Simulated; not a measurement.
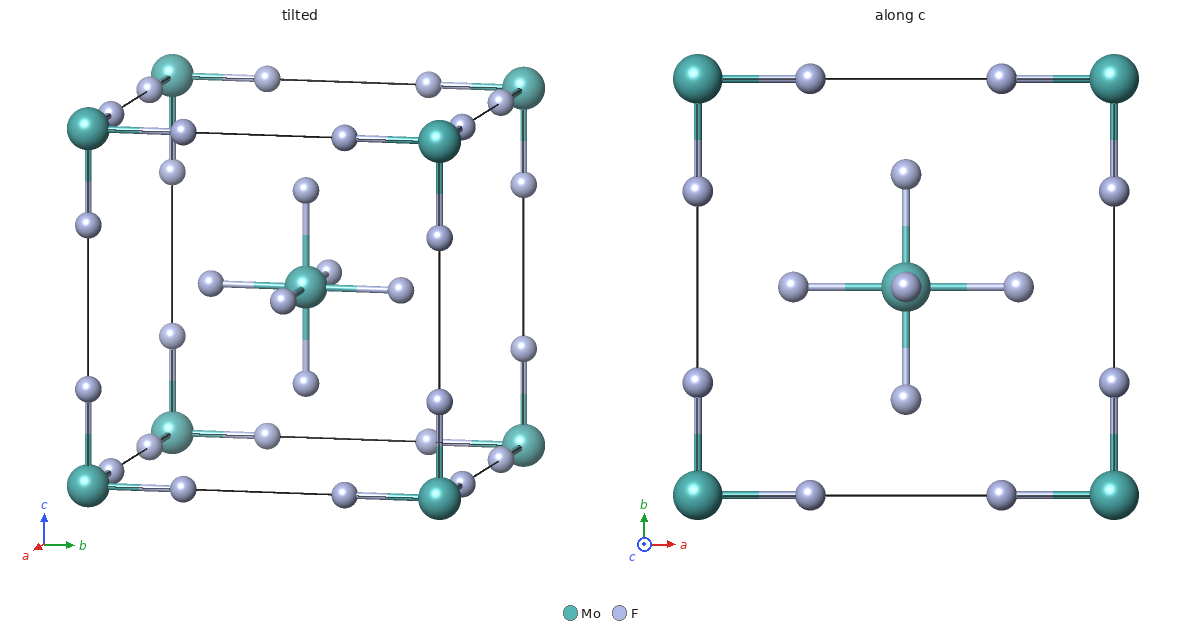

Ball-and-stick representation of a periodic structure, projected slightly off an axis and along the c axis. The frame is the conventional unit cell; atoms at its boundary are shown with their periodic copies.

MoF6, space group Im-3m (No. 229), a = 6.82 Å, b = 6.82 Å, c = 6.82 Å, α = 90.00°, β = 90.00°, γ = 90.00°.

The calculation used an electronic-structure code, DFT PBE, scalar-relativistic, plane waves, PAW, with a 420 eV plane-wave basis, k-points about 0.22 Å⁻¹ apart, no spin polarisation.

Predict the gap.

An insulator at this level, with a gap of 4.26 eV on the k-mesh (the true edges may lie between mesh points, so the gap can be somewhat smaller).

The cell started as a structure listed in the Materials Project. This is the structure after a relaxation with DFT PBE, scalar-relativistic, plane waves, PAW.

Time and hardware: the PBE cell relaxation behind this (7 atoms in its input) took 45 s of wall time on one thread of Intel Xeon at 2.7 GHz, with a peak memory of 0.44 GiB. The host was shared, so the time is rough. The program was a development build.
